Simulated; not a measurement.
# Calculations on Ca$_{3}$SiO

Part 1: Relaxation

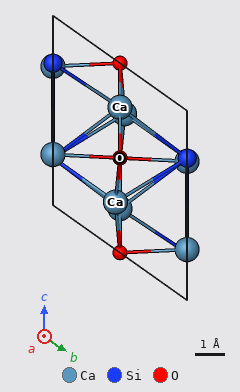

Starting structure of a crystal of Ca3SiO (set up in Imma). A ball-and-stick model of the cell of the calculation, seen along the a axis.

Case: the database's cell, atoms relaxed.

Theory: DFT PBE, scalar-relativistic, plane waves, PAW.

Input
```yaml
crystal:
  lattice:
    - [-3.32517715, 4.70487966, 3.33476985]
    - [3.32517715, -4.70487966, 3.33476985]
    - [3.32517715, 4.70487966, -3.33476985]
  atoms:
    - { symbol: Ca, position: [0.71607169, 0.46607169, 0.25] }
    - { symbol: Ca, position: [0.28392831, 0.53392831, 0.75] }
    - { symbol: Ca, position: [0.76731695, 0.0, 0.26731695] }
    - { symbol: Ca, position: [0.23268305, 0.5, 0.23268305] }
    - { symbol: Ca, position: [0.23268305, 0.0, 0.73268305] }
    - { symbol: Ca, position: [0.76731695, 0.5, 0.76731695] }
    - { symbol: Si, position: [0.75113949, 0.00113949, 0.75] }
    - { symbol: Si, position: [0.24886051, 0.99886051, 0.25] }
    - { symbol: O, position: [0.0, 0.5, 0.5] }
    - { symbol: O, position: [0.5, 0.5, 0.0] }
basis:
  ecutwfc: 420
kpoints:
  mp_grid: { grid: [8, 8, 8] }
hamiltonian:
  xc: pbe
scf:
  occupations: { method: gaussian, width: 0.01 }
output:
  forces: true
  stress: true
  eigenvalues: true
relax:
  adjacent_minimum: "off"
  f_tol: 0.01
  max_steps: 40
```

Command:
```bash
dft run input.yaml --threads 2 --pin off --max-ram 5120MiB --backend cpu --events-out ev --progress --plain --runs-dir out
```

> Predict the outcome.

The energy falls by 0.3 meV per atom in 3 accepted moves (4 points after the start). The largest force component goes from 0.028 to 0.0021 eV/Å. 1 step only repeated the SCF at the same geometry. The largest moves, 0.055 Å, are those of Ca1 and Ca2. Ca2 goes along [1 1 0]. By element the largest moves are Ca 0.055 Å, Si 0.002 Å. O stays in place. The cell doesn't change. Some distances before and after: Ca1–Si8 3.553 → 3.607 Å, Ca1–Si8 (another image) 3.116 → 3.063 Å, Ca3–Si7 3.449 → 3.480 Å, Ca3–Si7 (another image) 3.211 → 3.183 Å. Among the angles between lasting bonds that change: O9–Ca1–O10 169.0° → 166.3°. The space group stays Imma (No. 74). Cost: 2.3 min on 2 threads of Arm Neoverse V1, with other jobs on the host, peak memory 0.93 GiB.

History of the run:

```tsv
step	E − E(0), meV/atom	largest force component, eV/Å	note
0	0.00	0.0282	
1	-0.09	0.0256	
2	-0.18	0.0663	
3	-0.30	0.0023	
4	-0.30	0.0021	same geometry, SCF repeated
```

The end point in the same view:

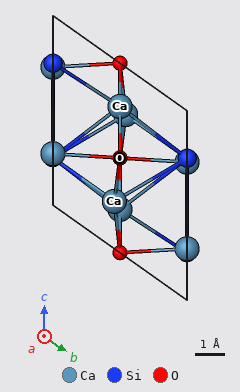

Part 2: Relaxation

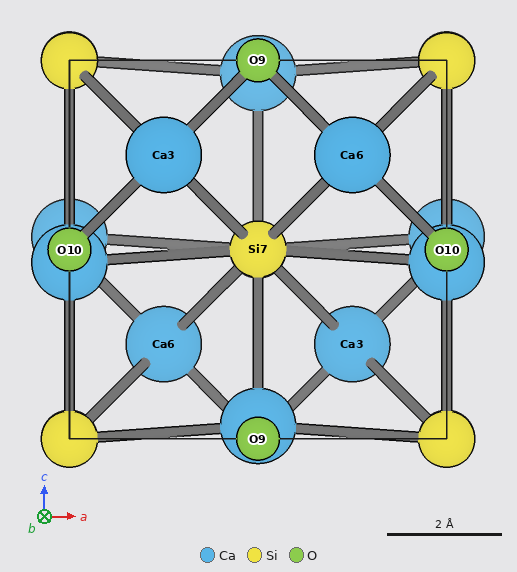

Starting structure of solid Ca3SiO (set up in Imma). Style: ball-and-stick. Shown: the conventional cell (2 times the calculation's cell), along the b axis. Lengths and directions refer to the drawn axes.

Method: DFT PBE, scalar-relativistic, plane waves, PAW.

The input:
```yaml
crystal:
  lattice:
    - [-3.32517715, 4.70487966, 3.33476985]
    - [3.32517715, -4.70487966, 3.33476985]
    - [3.32517715, 4.70487966, -3.33476985]
  atoms:
    - { symbol: Ca, position: [0.71607169, 0.46607169, 0.25] }
    - { symbol: Ca, position: [0.28392831, 0.53392831, 0.75] }
    - { symbol: Ca, position: [0.76731695, 0.0, 0.26731695] }
    - { symbol: Ca, position: [0.23268305, 0.5, 0.23268305] }
    - { symbol: Ca, position: [0.23268305, 0.0, 0.73268305] }
    - { symbol: Ca, position: [0.76731695, 0.5, 0.76731695] }
    - { symbol: Si, position: [0.75113949, 0.00113949, 0.75] }
    - { symbol: Si, position: [0.24886051, 0.99886051, 0.25] }
    - { symbol: O, position: [0.0, 0.5, 0.5] }
    - { symbol: O, position: [0.5, 0.5, 0.0] }
basis:
  ecutwfc: 420
kpoints:
  mp_grid: { grid: [8, 8, 8] }
hamiltonian:
  xc: pbe
scf:
  occupations: { method: gaussian, width: 0.01 }
output:
  forces: true
  stress: true
  eigenvalues: true
relax:
  adjacent_minimum: "off"
  f_tol: 0.005
  max_steps: 80
  cell: { stress_tol: 0.05 }
```

Command:
```bash
dft run input.yaml --threads 2 --pin off --max-ram 5120MiB --backend cpu --events-out ev --progress --plain --runs-dir out
```

Question: What does the optimiser find from here?

Answer: After 4 accepted moves (5 points after the start) the energy has fallen by 0.6 meV per atom. The largest force component goes from 0.028 to 0.0032 eV/Å. Pressure: 0.44 GPa at the start and 0.02 GPa at the end. The SCF was repeated once at an unchanged geometry on a basis and grid sized afresh for the cell, which shifted the energy by 0.1 meV per atom at most. The largest moves relative to the cell, 0.062 Å, are those of Ca1 and Ca2. Ca1 goes along −c. Largest moves by element: Ca 0.062 Å, Si 0.001 Å. O stays in place. Cell: a 6.650 → 6.666 Å (+0.2 %), b 9.410 → 9.428 Å (+0.2 %), c 6.670 → 6.694 Å (+0.4 %). Volume +0.8 %. Among the contacts that change: Ca1–Si8 3.553 → 3.627 Å, Ca1–Si8 (another image) 3.116 → 3.067 Å, Ca3–Si7 3.449 → 3.491 Å, Ca3–Si7 (another image) 3.211 → 3.189 Å. Bond angles that change, for instance: O9–Ca1–O10 169.0° → 166.0°, O9–Ca4–O10 172.1° → 169.9°, Si7–Ca1–Si7 172.0° → 169.8°. The space group stays Imma (No. 74).

The end point in the same view:

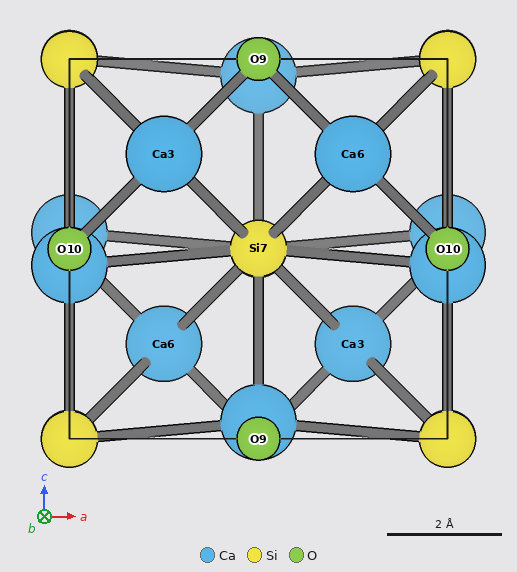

Part 3: A change

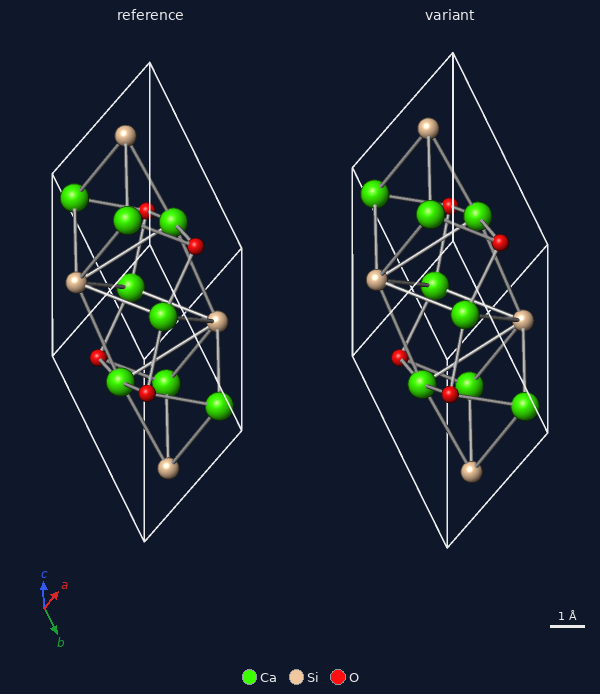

Left: crystalline Ca₃SiO (set up in Imma). Right: the same structure after one change, at the same scale. The picture is a ball-and-stick view of the cell of the calculation, seen from a free direction.

Computed with an electronic-structure code, DFT PBE, scalar-relativistic, plane waves, PAW. Set-up: plane-wave cutoff 420 eV; k-point mesh 8 × 8 × 8; occupations gaussian; smearing width 0.01 eV; no spin polarisation.

### What was changed?

The volume is changed by +10.0 %. The cell's shape and the atoms are relaxed at that volume.

### What does the change do?

It costs 32.7 meV per atom. The pressure goes from 0.0 to −4.6 GPa. The drawn cell changes as follows: a = b = c 6.673 → 6.890 Å (+3.3 %); the volume changes by +10.0 %. The largest moves relative to the cell, 0.058 Å, are those of Ca atoms. By element the largest moves are Ca 0.058 Å, Si 0.013 Å. O stays in place. Some distances before and after: Ca–Si 3.627 → 3.786 Å, Ca–Si 3.491 → 3.645 Å, Ca–Si 3.346 → 3.460 Å, Ca–O 2.372 → 2.451 to 2.461 Å. The space group stays Imma (No. 74).
